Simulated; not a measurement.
## Run report: CdF2, band-structure calculation (part 2 of 2)

CdF2 (12 atoms in the cell); DFT, r2SCAN+rVV10, plane waves, PAW, no spin polarisation; cutoff 500 eV, 6×8×4 k-mesh, Fermi–Dirac smearing of 0.03 eV. The structure derives from a Materials Project entry. The geometry comes from this level: r2scan-rvv10.

Geometry of the input (Å; fractional positions):
```
5.8091  0.0000  0.0000
0.0000  3.5272  0.0000
0.0000  0.0000  6.8889
Cd 0.7467  0.2500  0.1114
Cd 0.2467  0.2500  0.3886
Cd 0.2533  0.7500  0.8886
Cd 0.7533  0.7500  0.6114
F  0.6423  0.2500  0.4241
F  0.1423  0.2500  0.0759
F  0.3577  0.7500  0.5759
F  0.8577  0.7500  0.9241
F  0.5194  0.2500  0.8349
F  0.0194  0.2500  0.6651
F  0.4806  0.7500  0.1651
F  0.9806  0.7500  0.3349
```

**File rho_z.tsv**
```
# z_ang	rho[e/angstrom^3]
# format = dft-planar-average/11
# lattice	5.809140533	0.000000000	0.000000000
# lattice	0.000000000	3.527153039	0.000000000
# lattice	0.000000000	0.000000000	6.888928423
# sites	12
# site	48	4.337557355	0.881788260	0.767190787
# site	48	1.432987089	0.881788260	2.677273424
# site	48	1.471583178	2.645364779	6.121737636
# site	48	4.376153444	2.645364779	4.211654999
# site	9	3.730926260	0.881788260	2.921734812
# site	9	0.826355993	0.881788260	0.522729400
# site	9	2.078214273	2.645364779	3.967193611
# site	9	4.982784540	2.645364779	6.366199023
# site	9	3.017041129	0.881788260	5.751496825
# site	9	0.112470863	0.881788260	4.581895810
# site	9	2.792099404	2.645364779	1.137431598
# site	9	5.696669670	2.645364779	2.307032613
0.000000	4.833321e-1
0.114815	5.446073e-1
0.229631	7.145938e-1
0.344446	9.552475e-1
0.459262	1.210132e0
0.574077	1.418884e0
0.688893	1.538955e0
0.803708	1.554046e0
0.918524	1.469644e0
1.033339	1.305929e0
1.148155	1.090270e0
1.262970	8.528938e-1
1.377786	6.272382e-1
1.492601	4.466266e-1
1.607417	3.337393e-1
1.722232	2.960097e-1
1.837048	3.337393e-1
1.951863	4.466266e-1
2.066679	6.272382e-1
2.181494	8.528938e-1
2.296309	1.090270e0
2.411125	1.305929e0
2.525940	1.469644e0
2.640756	1.554046e0
2.755571	1.538955e0
2.870387	1.418884e0
2.985202	1.210132e0
3.100018	9.552475e-1
3.214833	7.145938e-1
3.329649	5.446073e-1
3.444464	4.833321e-1
3.559280	5.446073e-1
3.674095	7.145938e-1
3.788911	9.552475e-1
3.903726	1.210132e0
4.018542	1.418884e0
4.133357	1.538955e0
4.248173	1.554046e0
4.362988	1.469644e0
4.477803	1.305929e0
4.592619	1.090270e0
4.707434	8.528938e-1
4.822250	6.272382e-1
4.937065	4.466266e-1
5.051881	3.337393e-1
5.166696	2.960097e-1
5.281512	3.337393e-1
5.396327	4.466266e-1
5.511143	6.272382e-1
5.625958	8.528938e-1
5.740774	1.090270e0
5.855589	1.305929e0
5.970405	1.469644e0
6.085220	1.554046e0
6.200036	1.538955e0
6.314851	1.418884e0
6.429667	1.210132e0
6.544482	9.552475e-1
6.659297	7.145938e-1
6.774113	5.446073e-1
```

**File v_z.tsv**
```
# z_ang	v_es[eV]	v_tot[eV]
# format = dft-planar-average/11
# xc	r2scan
# density_cutoff_ev	2500
# datasets	Cd=:simpson_from_first_knot:soft:shift=0	F=:simpson_from_first_knot:soft:shift=0
# lattice	5.809140533	0.000000000	0.000000000
# lattice	0.000000000	3.527153039	0.000000000
# lattice	0.000000000	0.000000000	6.888928423
# sites	12
# site	48	4.337557355	0.881788260	0.767190787
# site	48	1.432987089	0.881788260	2.677273424
# site	48	1.471583178	2.645364779	6.121737636
# site	48	4.376153444	2.645364779	4.211654999
# site	9	3.730926260	0.881788260	2.921734812
# site	9	0.826355993	0.881788260	0.522729400
# site	9	2.078214273	2.645364779	3.967193611
# site	9	4.982784540	2.645364779	6.366199023
# site	9	3.017041129	0.881788260	5.751496825
# site	9	0.112470863	0.881788260	4.581895810
# site	9	2.792099404	2.645364779	1.137431598
# site	9	5.696669670	2.645364779	2.307032613
0.000000	7.832560e0	-3.183079e0
0.114815	7.795426e0	-3.298555e0
0.229631	7.502403e0	-3.829047e0
0.344446	7.042696e0	-4.668866e0
0.459262	6.561674e0	-5.575730e0
0.574077	5.949240e0	-6.629261e0
0.688893	5.459139e0	-7.447850e0
0.803708	5.318095e0	-7.691651e0
0.918524	5.565476e0	-7.284944e0
1.033339	6.181653e0	-6.233565e0
1.148155	7.041227e0	-4.773733e0
1.262970	7.861096e0	-3.275240e0
1.377786	8.612900e0	-1.901421e0
1.492601	9.515506e0	-5.302362e-1
1.607417	1.033751e1	6.324488e-1
1.722232	1.064666e1	1.091981e0
1.837048	1.033751e1	6.324488e-1
1.951863	9.515506e0	-5.302362e-1
2.066679	8.612900e0	-1.901421e0
2.181494	7.861096e0	-3.275240e0
2.296309	7.041227e0	-4.773733e0
2.411125	6.181653e0	-6.233565e0
2.525940	5.565476e0	-7.284944e0
2.640756	5.318095e0	-7.691651e0
2.755571	5.459139e0	-7.447850e0
2.870387	5.949240e0	-6.629261e0
2.985202	6.561674e0	-5.575730e0
3.100018	7.042696e0	-4.668866e0
3.214833	7.502403e0	-3.829047e0
3.329649	7.795426e0	-3.298555e0
3.444464	7.832560e0	-3.183079e0
3.559280	7.795426e0	-3.298555e0
3.674095	7.502403e0	-3.829047e0
3.788911	7.042696e0	-4.668866e0
3.903726	6.561674e0	-5.575730e0
4.018542	5.949240e0	-6.629261e0
4.133357	5.459139e0	-7.447850e0
4.248173	5.318095e0	-7.691651e0
4.362988	5.565476e0	-7.284944e0
4.477803	6.181653e0	-6.233565e0
4.592619	7.041227e0	-4.773733e0
4.707434	7.861096e0	-3.275240e0
4.822250	8.612900e0	-1.901421e0
4.937065	9.515506e0	-5.302362e-1
5.051881	1.033751e1	6.324488e-1
5.166696	1.064666e1	1.091981e0
5.281512	1.033751e1	6.324488e-1
5.396327	9.515506e0	-5.302362e-1
5.511143	8.612900e0	-1.901421e0
5.625958	7.861096e0	-3.275240e0
5.740774	7.041227e0	-4.773733e0
5.855589	6.181653e0	-6.233565e0
5.970405	5.565476e0	-7.284944e0
6.085220	5.318095e0	-7.691651e0
6.200036	5.459139e0	-7.447850e0
6.314851	5.949240e0	-6.629261e0
6.429667	6.561674e0	-5.575730e0
6.544482	7.042696e0	-4.668866e0
6.659297	7.502403e0	-3.829047e0
6.774113	7.795426e0	-3.298555e0
```

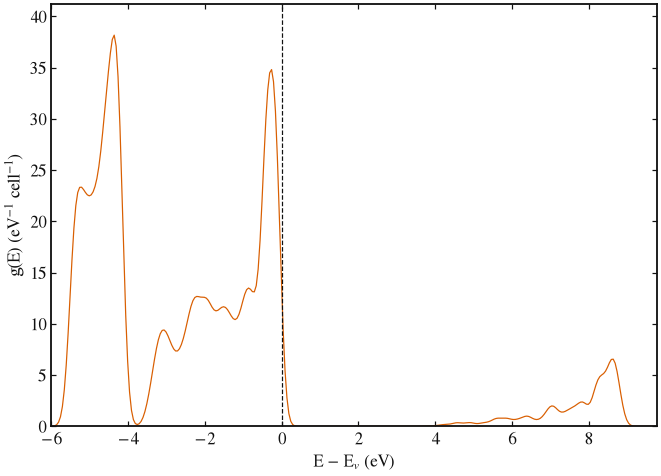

Figure 1. Density of states (the curve is built from the levels of the k mesh with Gaussians 0.3 eV wide, which also blur the band edges), with energies from the valence-band top. There is a gap of 3.78 eV on the k-point mesh. Small ripples come from the finite k-point mesh.

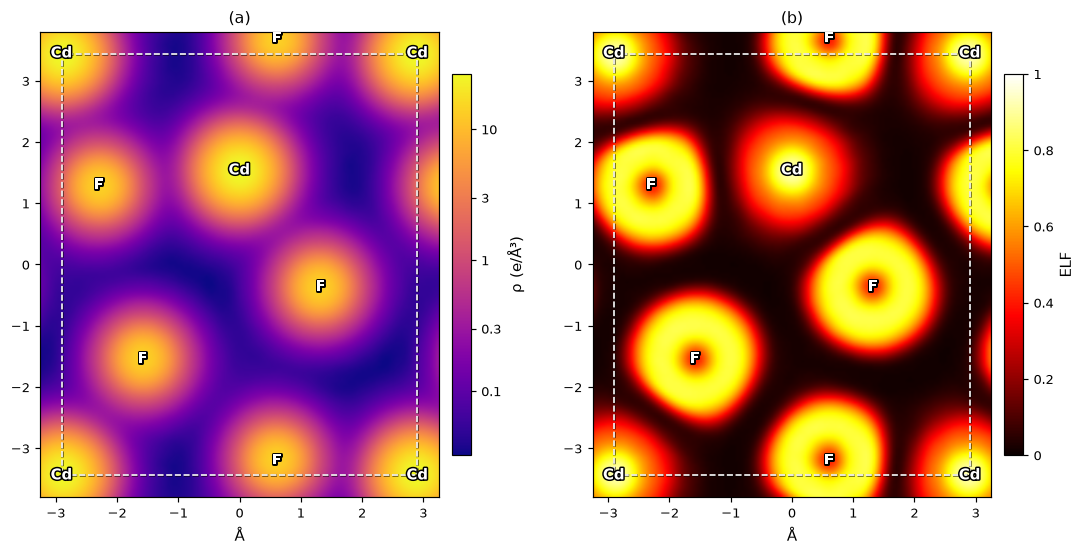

Figure 2. (a) valence electron density; (b) electron localisation function on the (010) plane of the conventional cell. Atoms in the plane: Cd and F. Cd–F (2.24 Å): the density is about 0.38 e/Å³ at the midpoint; the ELF peaks at about 0.80 in the valence shell of F, 0.6 Å from its nucleus, and drops to about 0.05 between the two atoms. Away from the nuclei the density in this plane falls to 0.03 e/Å³ at its lowest. The strong features right at Cd lie inside the PAW spheres (semicore, d or f shells) and say nothing about bonding. In a PAW calculation such maps are meaningful between the atoms, not at the nuclei.

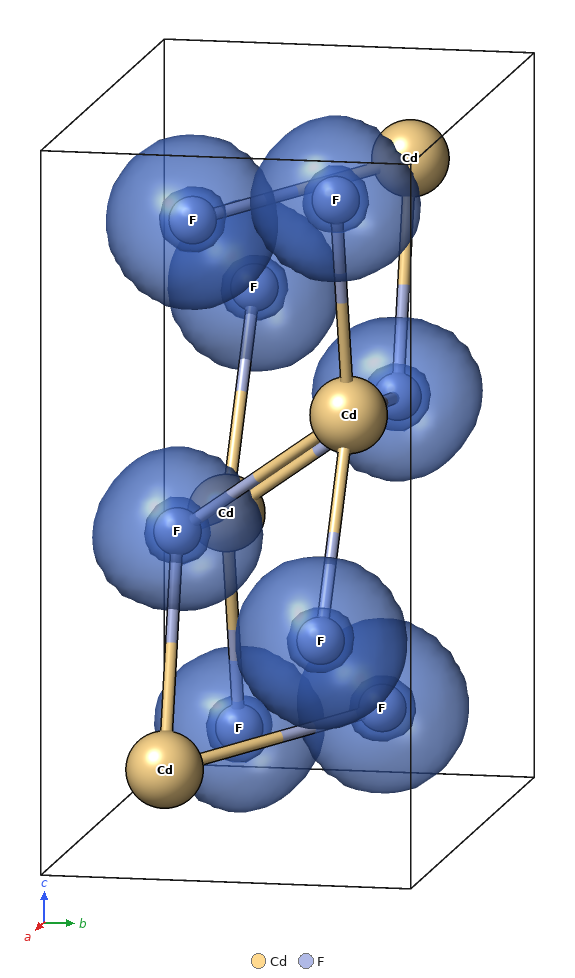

Figure 3. Isosurface of the electron localisation function at 0.7 (blue), seen slightly off an axis. Only the valence region is drawn (cores and ρ < 0.01 e/Å³ removed). Sticks mark near contacts. The outline is the cell set on symmetry axes. Values along some short contacts: Cd–F (2.24 Å): the ELF peaks at about 0.80 in the valence shell of F, 0.6 Å from its nucleus, and drops to about 0.05 between the two atoms.

Timing: the r2SCAN+rVV10 single point behind this (12 atoms in its input) took 33 s (wall time) on 4 threads of Arm Neoverse V2, with a peak memory of 1.2 GiB. The command was `dft run input.yaml --threads 4 --pin off --max-ram 4608MiB --backend cpu --events-out ev --progress --plain --runs-dir out`. The host was shared with other jobs. The program was a development build.
